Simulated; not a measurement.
Geometry relaxation, with input and output: Ba6Al5Si6H6 (charge −3) (part 1 of 4)

The run: geometry relaxation of Ba6Al5Si6H6 (defect cell, 23 atoms in the cell, total charge −3). Method and program: DFT PBEsol, scalar-relativistic, plane waves, PAW, no spin polarisation.

The structure derives from a Materials Project entry. It belongs to a series of runs on one base structure; here: atom 8 (Al) set half-way to the vacancy, atoms relaxed in the symmetry of that start. Figures and captions count atoms from 1; the log counts them from 0 in places.

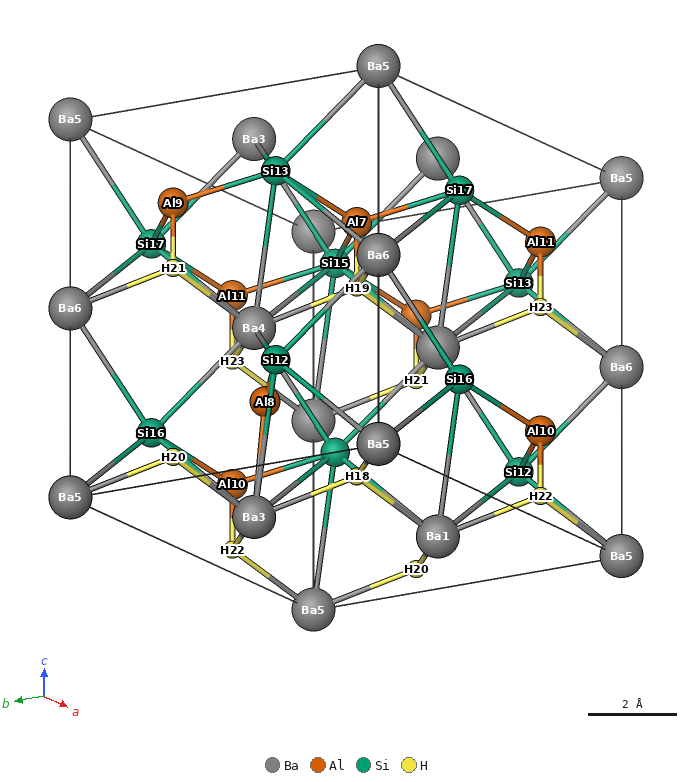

Fig. 1: The starting structure (ball-and-stick view of the cell of the calculation, seen at an oblique angle; atoms are numbered from 1 in the order of the input).

**Summary**

| quantity | value |
| --- | --- |
| outcome | converged |
| electrons treated | 108 |
| free energy | −41606.3575 eV |
| Fermi energy | 7.649 eV |
| gap on the k-point mesh | 0.07 eV |
| pressure | −3.73 GPa |
| final volume | 487.32 Å³ |
| largest force (length of the vector) at the end | 0.006 eV/Å |
| hardware | 4 threads of an x86-64 CPU, shared host |
| wall time | 1.8 min (CPU time 6.8 min) |
| peak memory | 1.4 GiB |

**Remarks**

Warnings of the run: the SCF threshold is looser than advised for the printed stress.

**Input file**
```yaml
crystal:
  lattice:
    - [6.4488449253, -3.7232423536, 0.0]
    - [0.0, 7.4464847071, 0.0]
    - [0.0, 0.0, 10.1480532282]
  atoms:
    - { symbol: Ba, position: [0.6666666667, 0.3333333333, 0.00242659] }
    - { symbol: Ba, position: [0.6666666667, 0.3333333333, 0.50242659] }
    - { symbol: Ba, position: [0.3333333333, 0.6666666667, 0.00242659] }
    - { symbol: Ba, position: [0.3333333333, 0.6666666667, 0.50242659] }
    - { symbol: Ba, position: [0.0, 0.0, 0.00242659] }
    - { symbol: Ba, position: [0.0, 0.0, 0.50242659] }
    - { symbol: Al, position: [0.3333333333, 0.3333333333, 0.7344762402] }
    - { symbol: Al, position: [0.1666666667, 0.5, 0.2344762402] }
    - { symbol: Al, position: [0.0, 0.6666666667, 0.7344762402] }
    - { symbol: Al, position: [0.6666666667, 1.0, 0.2344762402] }
    - { symbol: Al, position: [0.6666666667, 1.0, 0.7344762402] }
    - { symbol: Si, position: [1.0, 0.3333333333, 0.2722196648] }
    - { symbol: Si, position: [1.0, 0.3333333333, 0.7722196648] }
    - { symbol: Si, position: [0.6666666667, 0.6666666667, 0.2722196648] }
    - { symbol: Si, position: [0.6666666667, 0.6666666667, 0.7722196648] }
    - { symbol: Si, position: [0.3333333333, 0.0, 0.2722196648] }
    - { symbol: Si, position: [0.3333333333, 0.0, 0.7722196648] }
    - { symbol: H, position: [0.3333333333, 0.3333333333, 0.0623280049] }
    - { symbol: H, position: [0.3333333333, 0.3333333333, 0.5623280049] }
    - { symbol: H, position: [0.0, 0.6666666667, 0.0623280049] }
    - { symbol: H, position: [0.0, 0.6666666667, 0.5623280049] }
    - { symbol: H, position: [0.6666666667, 1.0, 0.0623280049] }
    - { symbol: H, position: [0.6666666667, 1.0, 0.5623280049] }
total_charge: -3
basis:
  ecutwfc: 420
kpoints:
  mp_grid: { grid: [3, 3, 2] }
hamiltonian:
  xc: pbesol
scf:
  occupations: { method: gaussian, width: 0.05 }
output:
  forces: true
  stress: true
  eigenvalues: true
  write_density: true
  write_potential: true
  elf: true
  volumetric_format: npy
relax:
  adjacent_minimum: "off"
  f_tol: 0.02
  max_steps: 60
  escape_saddle: false
```

Launch command:
```bash
dft run input.yaml --threads 4 --pin off --max-ram 9216MiB --backend cpu --events-out ev --progress --plain --runs-dir out
```

**The program's output**
```
Warning: output.stress: scf.convergence.dr2_threshold = 1e-7 eV (the SCF's general default) is looser than the 2.3e-9 eV advised for a printed stress (1e-10 eV for each atom of the cell: 23). What an SCF threshold leaves in a stress goes as its square root, and in the free energy as the threshold itself, and one threshold admits the most on a small cell: of the crystals measured, under no hybrid functional and no lock of the moments, on runs that ended without the residual-converged pass, on stresses that held no estimate of that error, the worst erred by over 100 MPa in a component at 1e-7 eV an atom and by under 5 at 1e-10. Every solve of this run answers to scf.convergence.dr2_threshold, and the tensor of one is reported: a single SCF on the reported geometry and on this run's grids (its basis.xc_grid and basis.ecutrho_ratio typed), with scf.convergence.dr2_threshold at 2.3e-9 eV or tighter, prints it and tightens no other solve. Else set scf.convergence.dr2_threshold to 2.3e-9 eV or tighter. The threshold is an SCF's pass mark: one that does not reach it within its budget of iterations ends unconverged, or closes short of it on a stop that the run arms, and scf.convergence.dr2_threshold's page says what that costs each kind of run
Engine: dft, x86_64-unknown-linux-gnu
Pseudopotentials: kind: paw
Pseudopotential: Ba, paw, valence charge 10, recommended cutoff 420 eV (normal), Ba.paw
Pseudopotential: Al, paw, valence charge 3, recommended cutoff 420 eV (normal), Al.paw
Pseudopotential: Si, paw, valence charge 4, recommended cutoff 420 eV (normal), Si.paw
Pseudopotential: H, paw, valence charge 1, recommended cutoff 420 eV (normal), H.paw
Functional definition: PBEsol
  exchange = pbesol_x
  correlation = pbesol_c
Crystal: 23 atoms, lattice volume = 487.322 Å³
Basis set: ecut = 420 eV, 9477 PW (Γ), exchange–correlation on 100×100×144 points (8 copies of the dense FFT grid, shifted against one another)
Bands: 77, of which v1, the nominal top of the filled ones, is band 54 counted from 1 (53 counted from 0)
Symmetry: 2 space group operations
Space group: Cm (ITA 8), of the structure as read, at distance tolerance 7.9e-5 Å
k-points: 8 of 18 (time reversal used)
Non-local potential: Ba, projectors of the file, l = 0: 3, l = 1: 2, l = 2: 2, l = 3: 2
Non-local potential: Al, projectors of the file, l = 0: 2, l = 1: 2, l = 2: 1
Non-local potential: Si, projectors of the file, l = 0: 2, l = 1: 2, l = 2: 2
Non-local potential: H, projectors of the file, l = 0: 2, l = 1: 1
PAW form: soft (Blöchl's): semilocal exchange-correlation on the pseudo side does not see the compensation charge
PAW frozen core: Ba, regenerated for the run's functional, and the local potential with it (the file was generated under x = pbe(κ = 0.804, μ = 0.2195149727645171), c = pbe(β = 0.06672455060314922))
PAW frozen core: Al, regenerated for the run's functional, and the local potential with it (the file was generated under x = pbe(κ = 0.804, μ = 0.2195149727645171), c = pbe(β = 0.06672455060314922))
PAW frozen core: Si, regenerated for the run's functional, and the local potential with it (the file was generated under x = pbe(κ = 0.804, μ = 0.2195149727645171), c = pbe(β = 0.06672455060314922))
PAW one-centre angular grid: Ba, 194 points (default); XC on 64 Gauss nodes
PAW one-centre angular grid: Al, 110 points (default); XC on 64 Gauss nodes
PAW one-centre angular grid: Si, 110 points (default); XC on 64 Gauss nodes
PAW one-centre angular grid: H, 110 points (default); XC on 64 Gauss nodes
Initial density: superposition of atomic densities (neutral atoms scaled as one to the charged cell's electrons: chi_scale 0, normalization atom), corrected by the library's trained network
Initial wavefunctions: pseudopotential atomic-orbital guess
Functional: x = pbesol(κ = 0.804, μ = 0.12345679012345678), c = pbesol(β = 0.046)
SCF iter   1: F=—  HF=-41586.059898 eV  |F-HF|=—  |Δ(HF+E_count)|=         —  Δρ=1.82e-2  dr2=7.91e0  ethr=1.77e-3  ⟨swp⟩=13.6  Hψ=4465  notcnv=0  defer=27
preconditioner: auto → Resta (q_TF=auto, 2.122 Å⁻¹)  ε∞=4.0  [insulator: Δε(μ)=0.548 eV  Ē_g=9.528 eV  σ=0.050 eV  W_gap=1.00  n_scr=96 (ndim 8)  ℏωp=16.5 eV  f_vac=0.000  D(μ)=0.00/eV (n_scr^D=0)  ε∞_Penn≈4.0]
SCF iter   2: F=—  HF=-41584.389880 eV  |F-HF|=—  |Δ(HF+E_count)|=    1.67e0  Δρ=8.32e-3  dr2=7.38e-1  ethr=1.77e-3  ⟨swp⟩=3.9  Hψ=1289  notcnv=0  defer=133
preconditioner: auto → Kerker (q_TF=auto, 2.122 Å⁻¹)  [metal: Δε(μ)=0.034 eV  Ē_g=9.585 eV  σ=0.050 eV  W_gap=0.37  n_scr=96 (ndim 8)  ℏωp=16.5 eV  f_vac=0.000  D(μ)=9.01/eV (n_scr^D=52)]
SCF iter   3: F=—  HF=-41584.235440 eV  |F-HF|=—  |Δ(HF+E_count)|=   1.54e-1  Δρ=4.79e-3  dr2=2.40e-1  ethr=6.83e-4  ⟨swp⟩=2.5  Hψ=787  notcnv=0  defer=123
SCF iter   4: F=—  HF=-41584.152666 eV  |F-HF|=—  |Δ(HF+E_count)|=   8.28e-2  Δρ=1.33e-3  dr2=5.71e-2  ethr=2.22e-4  ⟨swp⟩=3.0  Hψ=995  notcnv=0  defer=123
SCF iter   5: F=—  HF=-41584.149189 eV  |F-HF|=—  |Δ(HF+E_count)|=   3.48e-3  Δρ=4.25e-4  dr2=5.37e-3  ethr=5.28e-5  ⟨swp⟩=2.0  Hψ=539  notcnv=0  defer=123
SCF iter   6: F=—  HF=-41584.148794 eV  |F-HF|=—  |Δ(HF+E_count)|=   3.95e-4  Δρ=1.55e-4  dr2=9.88e-4  ethr=4.97e-6  ⟨swp⟩=1.9  Hψ=641  notcnv=0  defer=123
SCF iter   7: F=—  HF=-41584.148684 eV  |F-HF|=—  |Δ(HF+E_count)|=   1.10e-4  Δρ=3.74e-5  dr2=5.86e-5  ethr=9.15e-7  ⟨swp⟩=2.0  Hψ=550  notcnv=0  defer=123
SCF iter   8: F=-41584.148673 eV  HF=-41584.148678 eV  |F-HF|=4.92e-6  |Δ(HF+E_count)|=   6.36e-6  Δρ=1.24e-5  dr2=5.86e-6  ethr=9.26e-9  ⟨swp⟩=25.1  Hψ=7840  notcnv=0
SCF 1 converged in 8 iterations: F = -41584.148673 eV  dr2 = 5.86e-6
  greatest PAW one-centre occupation: 0.955 electrons in one spin orbital (limit 2), on the Ba atom at site 4 (counted from 0), in its partial waves of l = 0
relax step   1: F+E_penalty+E_count = -41584.14867263 eV  Δ(F+E_penalty+E_count) = +0.000e0 eV  max|allowed force component| = 5.272e1 eV/Å  Δτ_max = 0.0000 Å  (8 SCF iters, dr2 threshold 1.00e-5 eV, accepted)
Initial density: handed on by an earlier stage of this run
Initial wavefunctions: those handed on with the density
iter 1 solved again at ethr=5.58e-4 eV; its pass at ethr=3.10e-3 eV (dr2=6.02e-1 eV) is discarded
SCF iter   1: F=—  HF=-41598.513826 eV  |F-HF|=—  |Δ(HF+E_count)|=         —  Δρ=9.41e-3  dr2=5.99e-1  ethr=5.58e-4  ⟨swp⟩=1.0  Hψ=2862  notcnv=0  defer=101
preconditioner: auto → Kerker (q_TF=auto, 2.122 Å⁻¹)  [metal: Δε(μ)=0.027 eV  Ē_g=9.645 eV  σ=0.050 eV  W_gap=0.30  n_scr=96 (ndim 8)  ℏωp=16.5 eV  f_vac=0.000  D(μ)=6.79/eV (n_scr^D=34)]
SCF iter   2: F=—  HF=-41598.390652 eV  |F-HF|=—  |Δ(HF+E_count)|=   1.23e-1  Δρ=5.21e-3  dr2=1.70e-1  ethr=5.55e-4  ⟨swp⟩=2.0  Hψ=625  notcnv=0  defer=101
SCF iter   3: F=—  HF=-41598.350069 eV  |F-HF|=—  |Δ(HF+E_count)|=   4.06e-2  Δρ=7.61e-4  dr2=6.73e-3  ethr=1.58e-4  ⟨swp⟩=2.0  Hψ=762  notcnv=0  defer=112
SCF iter   4: F=—  HF=-41598.348901 eV  |F-HF|=—  |Δ(HF+E_count)|=   1.17e-3  Δρ=1.83e-4  dr2=7.41e-4  ethr=6.23e-6  ⟨swp⟩=2.2  Hψ=844  notcnv=0  defer=131
SCF iter   5: F=-41598.348764 eV  HF=-41598.348811 eV  |F-HF|=4.72e-5  |Δ(HF+E_count)|=   9.00e-5  Δρ=4.99e-5  dr2=6.20e-5  ethr=9.26e-8  ⟨swp⟩=19.0  Hψ=6559  notcnv=0
SCF 2 converged in 5 iterations: F = -41598.348764 eV  dr2 = 6.20e-5
  greatest PAW one-centre occupation: 0.955 electrons in one spin orbital (limit 2), on the Ba atom at site 3 (counted from 0), in its partial waves of l = 0
relax step   2: F+E_penalty+E_count = -41598.34876364 eV  Δ(F+E_penalty+E_count) = -1.420e1 eV  max|allowed force component| = 2.277e1 eV/Å  Δτ_max = 0.1910 Å  (5 SCF iters, dr2 threshold 1.00e-4 eV, accepted)
SCF iter   1: F=—  HF=-41603.844242 eV  |F-HF|=—  |Δ(HF+E_count)|=         —  Δρ=6.76e-3  dr2=4.43e-1  ethr=2.45e-3  ⟨swp⟩=3.6  Hψ=1577  notcnv=0  defer=64
preconditioner: auto → Kerker (q_TF=auto, 2.122 Å⁻¹)  [metal: Δε(μ)=0.045 eV  Ē_g=9.630 eV  σ=0.050 eV  W_gap=0.48  n_scr=96 (ndim 8)  ℏωp=16.5 eV  f_vac=0.000  D(μ)=4.69/eV (n_scr^D=22)]
SCF iter   2: F=—  HF=-41603.748018 eV  |F-HF|=—  |Δ(HF+E_count)|=   9.62e-2  Δρ=3.54e-3  dr2=1.09e-1  ethr=4.10e-4  ⟨swp⟩=2.0  Hψ=786  notcnv=0  defer=127
preconditioner: auto → Resta (q_TF=auto, 2.122 Å⁻¹)  ε∞=3.9  [insulator: Δε(μ)=0.063 eV  Ē_g=9.629 eV  σ=0.050 eV  W_gap=0.62  n_scr=96 (ndim 8)  ℏωp=16.5 eV  f_vac=0.000  D(μ)=4.04/eV (n_scr^D=20)  ε∞_Penn≈3.9]
SCF iter   3: F=—  HF=-41603.721813 eV  |F-HF|=—  |Δ(HF+E_count)|=   2.62e-2  Δρ=4.98e-4  dr2=1.59e-3  ethr=1.01e-4  ⟨swp⟩=2.0  Hψ=765  notcnv=0  defer=127
SCF iter   4: F=—  HF=-41603.721627 eV  |F-HF|=—  |Δ(HF+E_count)|=   1.86e-4  Δρ=1.67e-4  dr2=4.35e-4  ethr=1.47e-6  ⟨swp⟩=2.0  Hψ=800  notcnv=0  defer=127
SCF iter   5: F=—  HF=-41603.721593 eV  |F-HF|=—  |Δ(HF+E_count)|=   3.43e-5  Δρ=5.59e-5  dr2=1.58e-4  ethr=4.03e-7  ⟨swp⟩=2.0  Hψ=660  notcnv=0  defer=127
SCF iter   6: F=-41603.721573 eV  HF=-41603.721574 eV  |F-HF|=1.47e-6  |Δ(HF+E_count)|=   1.85e-5  Δρ=1.99e-5  dr2=3.52e-6  ethr=9.26e-8  ⟨swp⟩=17.2  Hψ=5799  notcnv=0
SCF 3 converged in 6 iterations: F = -41603.721573 eV  dr2 = 3.52e-6
relax step   3: F+E_penalty+E_count = -41603.72157303 eV  Δ(F+E_penalty+E_count) = -5.373e0 eV  max|allowed force component| = 6.240e0 eV/Å  Δτ_max = 0.1943 Å  (6 SCF iters, dr2 threshold 1.00e-4 eV, accepted)
iter 1 solved again at ethr=1.88e-4 eV; its pass at ethr=3.10e-3 eV (dr2=2.04e-1 eV) is discarded
SCF iter   1: F=—  HF=-41605.145051 eV  |F-HF|=—  |Δ(HF+E_count)|=         —  Δρ=4.97e-3  dr2=2.05e-1  ethr=1.88e-4  ⟨swp⟩=1.2  Hψ=2447  notcnv=0  defer=125
preconditioner: auto → Kerker (q_TF=auto, 2.122 Å⁻¹)  [metal: Δε(μ)=0.035 eV  Ē_g=9.635 eV  σ=0.050 eV  W_gap=0.35  n_scr=96 (ndim 8)  ℏωp=16.5 eV  f_vac=0.000  D(μ)=4.05/eV (n_scr^D=20)]
SCF iter   2: F=—  HF=-41605.103530 eV  |F-HF|=—  |Δ(HF+E_count)|=   4.15e-2  Δρ=2.76e-3  dr2=6.45e-2  ethr=1.88e-4  ⟨swp⟩=2.0  Hψ=656  notcnv=0  defer=125
SCF iter   3: F=—  HF=-41605.085990 eV  |F-HF|=—  |Δ(HF+E_count)|=   1.75e-2  Δρ=3.81e-4  dr2=1.94e-3  ethr=5.97e-5  ⟨swp⟩=2.0  Hψ=712  notcnv=0  defer=125
SCF iter   4: F=—  HF=-41605.085632 eV  |F-HF|=—  |Δ(HF+E_count)|=   3.58e-4  Δρ=9.48e-5  dr2=1.31e-4  ethr=1.80e-6  ⟨swp⟩=2.6  Hψ=956  notcnv=0  defer=128
SCF iter   5: F=-41605.085611 eV  HF=-41605.085614 eV  |F-HF|=3.43e-6  |Δ(HF+E_count)|=   1.78e-5  Δρ=2.60e-5  dr2=8.22e-6  ethr=9.26e-8  ⟨swp⟩=17.5  Hψ=6176  notcnv=0
SCF 4 converged in 5 iterations: F = -41605.085611 eV  dr2 = 8.22e-6
relax step   4: F+E_penalty+E_count = -41605.08561082 eV  Δ(F+E_penalty+E_count) = -1.364e0 eV  max|allowed force component| = 1.915e0 eV/Å  Δτ_max = 0.1945 Å  (5 SCF iters, dr2 threshold 1.00e-4 eV, accepted)
iter 1 solved again at ethr=2.57e-4 eV; its pass at ethr=3.10e-3 eV (dr2=2.78e-1 eV) is discarded
SCF iter   1: F=—  HF=-41605.702719 eV  |F-HF|=—  |Δ(HF+E_count)|=         —  Δρ=5.96e-3  dr2=2.77e-1  ethr=2.57e-4  ⟨swp⟩=1.2  Hψ=2612  notcnv=0  defer=116
preconditioner: auto → Resta (q_TF=auto, 2.122 Å⁻¹)  ε∞=3.9  [insulator: Δε(μ)=0.147 eV  Ē_g=9.657 eV  σ=0.050 eV  W_gap=0.96  n_scr=96 (ndim 8)  ℏωp=16.5 eV  f_vac=0.000  D(μ)=0.41/eV (n_scr^D=0)  ε∞_Penn≈3.9]
SCF iter   2: F=—  HF=-41605.642353 eV  |F-HF|=—  |Δ(HF+E_count)|=   6.04e-2  Δρ=3.03e-3  dr2=5.31e-2  ethr=2.57e-4  ⟨swp⟩=2.1  Hψ=625  notcnv=0  defer=116
SCF iter   3: F=—  HF=-41605.628943 eV  |F-HF|=—  |Δ(HF+E_count)|=   1.34e-2  Δρ=6.85e-4  dr2=9.30e-3  ethr=4.92e-5  ⟨swp⟩=2.0  Hψ=806  notcnv=0  defer=125
SCF iter   4: F=—  HF=-41605.627718 eV  |F-HF|=—  |Δ(HF+E_count)|=   1.22e-3  Δρ=2.27e-4  dr2=7.99e-4  ethr=8.61e-6  ⟨swp⟩=2.0  Hψ=640  notcnv=0  defer=126
SCF iter   5: F=-41605.627612 eV  HF=-41605.627640 eV  |F-HF|=2.83e-5  |Δ(HF+E_count)|=   7.83e-5  Δρ=7.37e-5  dr2=6.26e-5  ethr=9.26e-8  ⟨swp⟩=18.1  Hψ=6281  notcnv=0
SCF 5 converged in 5 iterations: F = -41605.627612 eV  dr2 = 6.26e-5
relax step   5: F+E_penalty+E_count = -41605.62761157 eV  Δ(F+E_penalty+E_count) = -5.420e-1 eV  max|allowed force component| = 3.424e-1 eV/Å  Δτ_max = 0.1984 Å  (5 SCF iters, dr2 threshold 1.00e-4 eV, accepted)
SCF iter   1: F=—  HF=-41605.806507 eV  |F-HF|=—  |Δ(HF+E_count)|=         —  Δρ=4.64e-3  dr2=1.15e-1  ethr=1.32e-3  ⟨swp⟩=3.4  Hψ=1348  notcnv=0  defer=127
preconditioner: auto → Kerker (q_TF=auto, 2.122 Å⁻¹)  [metal: Δε(μ)=0.047 eV  Ē_g=9.661 eV  σ=0.050 eV  W_gap=0.47  n_scr=96 (ndim 8)  ℏωp=16.5 eV  f_vac=0.000  D(μ)=3.38/eV (n_scr^D=8)]
SCF iter   2: F=—  HF=-41605.784640 eV  |F-HF|=—  |Δ(HF+E_count)|=   2.19e-2  Δρ=2.73e-3  dr2=4.49e-2  ethr=1.06e-4  ⟨swp⟩=1.0  Hψ=712  notcnv=0  defer=127
SCF iter   3: F=—  HF=-41605.772137 eV  |F-HF|=—  |Δ(HF+E_count)|=   1.25e-2  Δρ=3.29e-4  dr2=1.37e-3  ethr=4.16e-5  ⟨swp⟩=2.0  Hψ=647  notcnv=0  defer=127
SCF iter   4: F=—  HF=-41605.772129 eV  |F-HF|=—  |Δ(HF+E_count)|=   8.45e-6  Δρ=1.17e-4  dr2=2.10e-4  ethr=1.27e-6  ⟨swp⟩=2.0  Hψ=600  notcnv=0  defer=127
SCF iter   5: F=—  HF=-41605.772122 eV  |F-HF|=—  |Δ(HF+E_count)|=   6.73e-6  Δρ=2.98e-5  dr2=1.16e-5  ethr=1.95e-7  ⟨swp⟩=2.0  Hψ=600  notcnv=0  defer=127
SCF iter   6: F=-41605.772122 eV  HF=-41605.772122 eV  |F-HF|=5.35e-7  |Δ(HF+E_count)|=   1.97e-7  Δρ=8.98e-6  dr2=1.13e-6  ethr=6.78e-9  ⟨swp⟩=18.8  Hψ=5300  notcnv=0
SCF 6 converged in 6 iterations: F = -41605.772122 eV  dr2 = 1.13e-6
  Residual-converged pass: ⟨swp⟩=1.0  Hψ=648  notcnv=0  max |occ|·‖R‖ = 7.0e-9 eV (tolerance 1.0e-8 eV)  dr2=1.13e-6  dr2_onsite=9.73e-9  max |Δocc| = 2.3e-10
relax step   6: F+E_penalty+E_count = -41605.77212168 eV  Δ(F+E_penalty+E_count) = -1.445e-1 eV  max|allowed force component| = 6.111e-1 eV/Å  Δτ_max = 0.2000 Å  (6 SCF iters, dr2 threshold 7.33e-6 eV, accepted)
SCF iter   1: F=—  HF=-41606.006524 eV  |F-HF|=—  |Δ(HF+E_count)|=         —  Δρ=4.21e-3  dr2=1.04e-1  ethr=9.42e-4  ⟨swp⟩=4.0  Hψ=1508  notcnv=0  defer=121
preconditioner: auto → Resta (q_TF=auto, 2.122 Å⁻¹)  ε∞=3.9  [insulator: Δε(μ)=0.126 eV  Ē_g=9.680 eV  σ=0.050 eV  W_gap=0.91  n_scr=96 (ndim 8)  ℏωp=16.5 eV  f_vac=0.000  D(μ)=0.94/eV (n_scr^D=0)  ε∞_Penn≈3.9]
SCF iter   2: F=—  HF=-41605.983636 eV  |F-HF|=—  |Δ(HF+E_count)|=   2.29e-2  Δρ=2.25e-3  dr2=2.61e-2  ethr=9.60e-5  ⟨swp⟩=1.0  Hψ=712  notcnv=0  defer=125
SCF iter   3: F=—  HF=-41605.977274 eV  |F-HF|=—  |Δ(HF+E_count)|=   6.36e-3  Δρ=4.55e-4  dr2=1.01e-2  ethr=2.42e-5  ⟨swp⟩=2.0  Hψ=664  notcnv=0  defer=125
SCF iter   4: F=—  HF=-41605.976110 eV  |F-HF|=—  |Δ(HF+E_count)|=   1.16e-3  Δρ=1.40e-4  dr2=1.60e-4  ethr=9.36e-6  ⟨swp⟩=2.0  Hψ=624  notcnv=0  defer=125
SCF iter   5: F=-41605.976108 eV  HF=-41605.976107 eV  |F-HF|=4.86e-7  |Δ(HF+E_count)|=   3.03e-6  Δρ=3.85e-5  dr2=8.62e-6  ethr=2.16e-8  ⟨swp⟩=17.8  Hψ=6214  notcnv=0
SCF 7 converged in 5 iterations: F = -41605.976108 eV  dr2 = 8.62e-6
relax step   7: F+E_penalty+E_count = -41605.97610780 eV  Δ(F+E_penalty+E_count) = -2.040e-1 eV  max|allowed force component| = 3.312e-1 eV/Å  Δτ_max = 0.1953 Å  (5 SCF iters, dr2 threshold 2.33e-5 eV, accepted)
```
